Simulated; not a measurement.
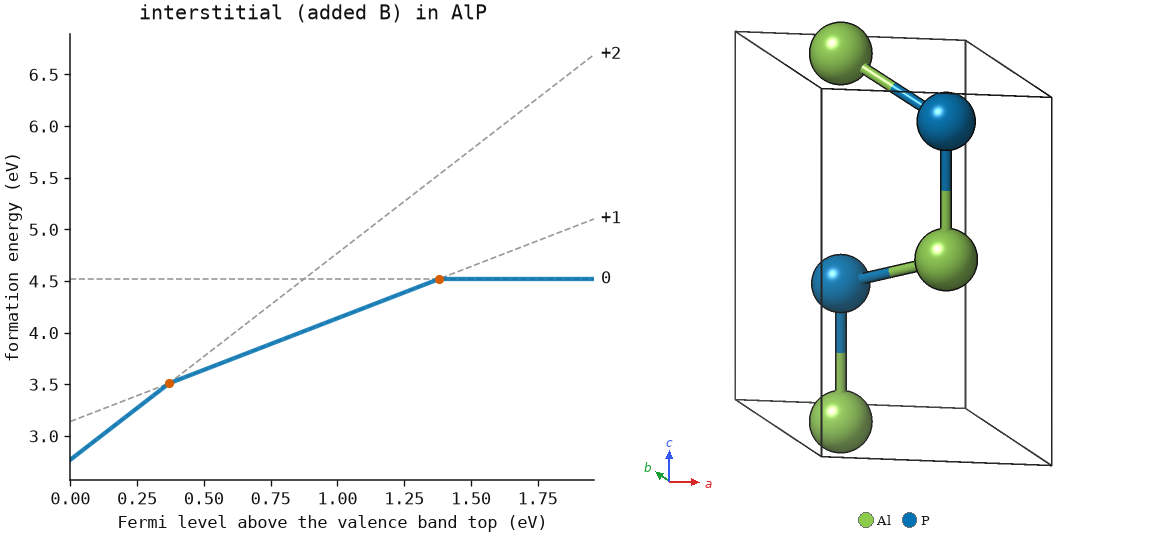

How it was computed, with an electronic-structure code: charge states of a point defect in a periodic supercell, each relaxed, energies over the elements' standard states with the Fermi level at the host's valence band top, point-charge and potential alignment terms added, no band filling term, levels over that top; plane waves with PAW datasets; energies extrapolated to zero smearing. Level: PBE, allowed.

- host atoms in supercell: 48
- wave cutoff: 420 eV
- k mesh: 2×2×2
- occupations: Gaussian
- smearing width: 0.01 eV
- k shift: (0, 0, 0) (mesh steps)
- start displacement: 0 Å
- defect kind: interstitial
- removed element: none
- added element: B
- defect place: (0, 0, 0.1786) (fraction of the host cell vector)
- host gap: 1.962 eV
- static dielectric xx yy zz: (10.22, 10.22, 10.99)

Cell as given: a = 3.888 Å, b = 3.888 Å, c = 6.381 Å, α = 90.00°, β = 90.00°, γ = 120.00°; 4 atoms.

Figure. Formation energy of each charge state against the Fermi level for interstitial (added B) in AlP. The thick line follows the lowest charge state; the axis spans the host's computed gap. The cell is drawn beside the plot.

The stable charge changes at 0.37 eV (+2/+1) and 1.38 eV (+1/0) above the valence band top. Of the charges run, the lowest is +2 at the valence band top, +1 at mid-gap and 0 at the conduction band bottom, 1.96 eV higher. With the Fermi level at mid-gap the formation energy is 4.1 eV against the elements' standard states.

Caveats: a crossing between the sampled k points may be missed; bands overlap; charged cell in a neutralising background; coarse k mesh; small supercell; starting moments lost; symmetry that the supercell leaves at the site kept.

Wall-clock times: PBE single point (48 atoms), 4.8 s on 4 threads of Intel Xeon Platinum 8559C (Emerald Rapids); PBE relaxation (3 runs, 49 atoms), 61 s to 4.4 min each on 4 threads of AMD EPYC 7B13 (Zen 3). Launch command of the longest: `dft run input.yaml --threads 4 --pin off --max-ram 10240MiB --backend cpu --events-out ev --progress --plain --runs-dir out`. Each time covers all that its run computed. The machines were shared with other jobs. The program was a development build.
